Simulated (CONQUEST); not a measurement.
# Energy of Cu₂Se along an even scaling of the cell

System: Cu₂Se (6 atoms in the cell).
Method: Kohn-Sham DFT of a periodic cell, PBE, PseudoDojo NC PBE, no spin polarisation (CONQUEST 1.3).

The 7 runs differ only in the geometry, by an even scaling of the cell at fixed fractional positions. The structure derives from an entry of the Crystallography Open Database.

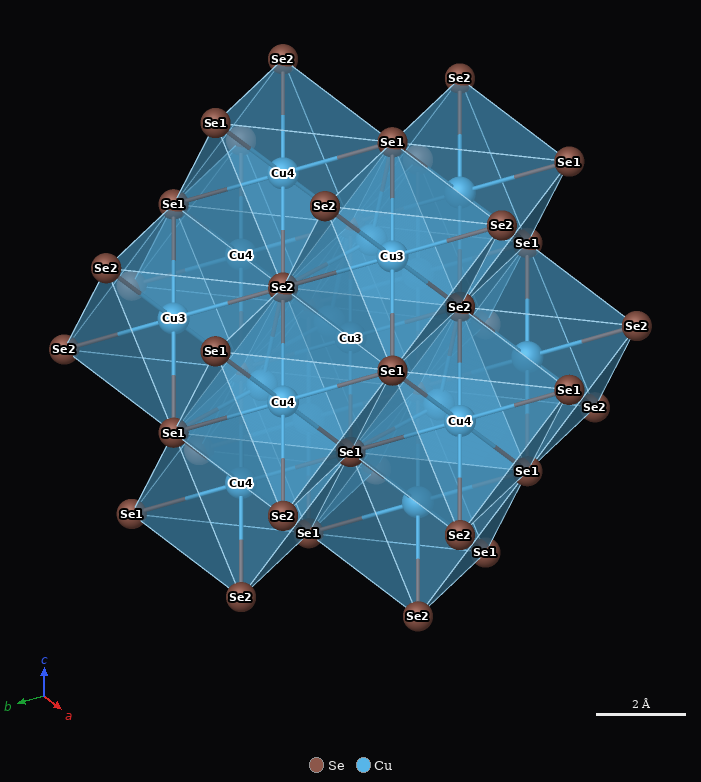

Figure 1. The structure of run 4 (polyhedral view of the cell 2 times as large as that of the calculation, set on its symmetry axes, seen at an oblique angle; polyhedra are completed across the faces of the cell; atoms are numbered from 1 in the order of the input).

**Input of run 4**
```
IO.Title Cu2Se
IO.Coordinates coords.dat
IO.FractionalAtomicCoords T
IO.Iprint 2
IO.Iprint_init 1
General.NumberOfSpecies 2
General.PseudopotentialType hamann
AtomMove.TypeOfRun static
AtomMove.FullStress T
Grid.PointsAlongX 48
Grid.PointsAlongY 48
Grid.PointsAlongZ 64
DM.SolutionMethod diagon
Diag.MPMesh T
Diag.GammaCentred T
Diag.MPMeshX 6
Diag.MPMeshY 6
Diag.MPMeshZ 4
Diag.kT 0.00183747
minE.SCTolerance 1e-6
SC.MaxIters 100
IO.AtomChargeOutput T
%block ChemicalSpeciesLabel
1 78.960 Se
2 63.550 Cu
%endblock
```

Command:
```bash
Conquest
```

Lattice vectors (Å) and fractional positions of run 4:
```
   4.129504    0.000000    0.000000
   0.000000    4.129504    0.000000
   0.000000    0.000000    5.840000
Se  0.000000  0.000000  0.000000
Se  0.500000  0.500000  0.500000
Cu  0.000000  0.000000  0.500000
Cu  0.500000  0.500000  0.000000
Cu  0.000000  0.500000  0.250000
Cu  0.500000  0.000000  0.750000
```

Run 2 has the same physical settings and fractional positions; its lattice vectors (Å) are:
```
   4.073693    0.000000    0.000000
   0.000000    4.073693    0.000000
   0.000000    0.000000    5.761071
```

**Results, with one run withheld**

| run | volume per atom (Å³) | free energy per atom, from the lowest run given (meV) | pressure (GPa) |
| --- | --- | --- | --- |
| 1 | 15.602 | 17.96 | 5.92 |
| 2 | 15.934 | ? | ? |
| 3 | 16.266 | 1.54 | 2.05 |
| 4 | 16.598 | 0.00 | −0.15 |
| 5 | 16.930 | 1.75 | −1.57 |
| 6 | 17.262 | 6.23 | −2.78 |
| 7 | 17.594 | 13.56 | −4.25 |

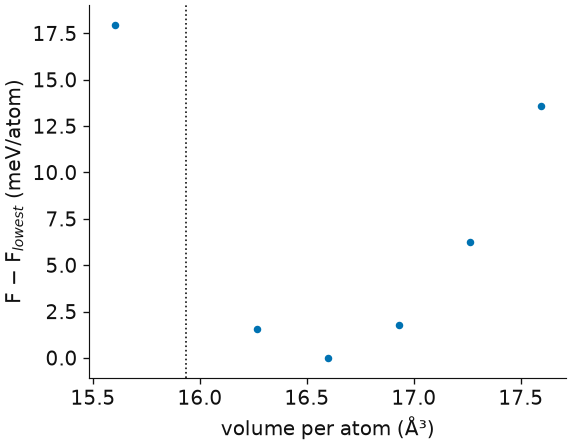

Figure 2. Free energy per atom of the runs given; the dotted line marks run 2.

What should run 2 give?

A cubic polynomial in V^(−2/3) (the Birch–Murnaghan form), fitted to the 6 runs given, misses them by at most 0.13 meV per atom. With x = V^(−2/3) − 0.15314 Å⁻², it reads F = 0.073807 − 505.07 x + 4.0433e+05 x² + 4.3698e+06 x³ (meV per atom). At run 2 it gives 7.39 meV per atom, and the run itself gives 7.81. The slope of the fit gives a pressure −dF/dV of 3.88 GPa there, and the run prints 3.94 GPa. The two needn't agree exactly: the fit is approximate, and the printed stress carries an error of its own. The fit has its minimum at 16.586 Å³ per atom, where V d²F/dV² gives 83.7 GPa: the bulk modulus at this level, since symmetry fixes the shape and the positions.

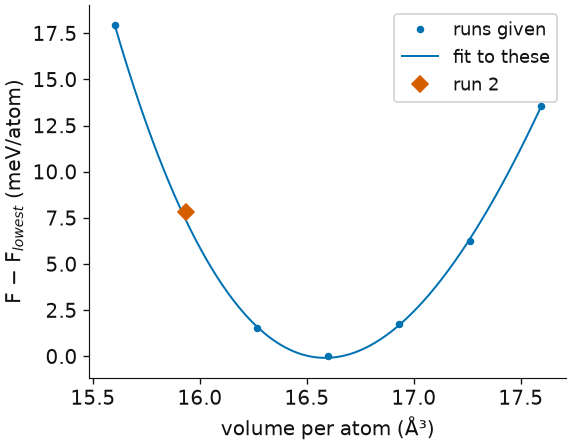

Figure 3. The fit and the withheld run.

**Some lines of the output (run 2)**
```
[...]
          DFT Total Energy                 :     -1000.831360815582229 Ha
          Free Energy (E-TS)               :     -1000.833781823460640 Ha
          DFT Total Energy                 :     -1000.832895474796032 Ha
          Free Energy (E-TS)               :     -1000.833740396929215 Ha
          DFT Total Energy                 :     -1000.832908914811242 Ha
          Free Energy (E-TS)               :     -1000.833612338372745 Ha
          DFT Total Energy                 :     -1000.833319935522582 Ha
          Free Energy (E-TS)               :     -1000.833610319607715 Ha
          DFT Total Energy                 :     -1000.833324041458354 Ha
          Free Energy (E-TS)               :     -1000.833610227935310 Ha
          DFT Total Energy                 :     -1000.833324221877774 Ha
      | Free Energy as E-TS      =     -1000.833610227935310 Ha
      |* DFT total energy        =     -1000.833324221877774 Ha
    force: Average pressure:      3.94307099 GPa
```

Notes: With a small basis of atomic orbitals these values can differ much from converged plane-wave results.

Run times: 7 timed runs behind this (PBE equation of state) needed 1.9 to 2.7 min of wall time each (median 2.1 min), on one thread of Intel Xeon Platinum 8488C (Sapphire Rapids). The hosts were shared with other jobs, which can slow a run.
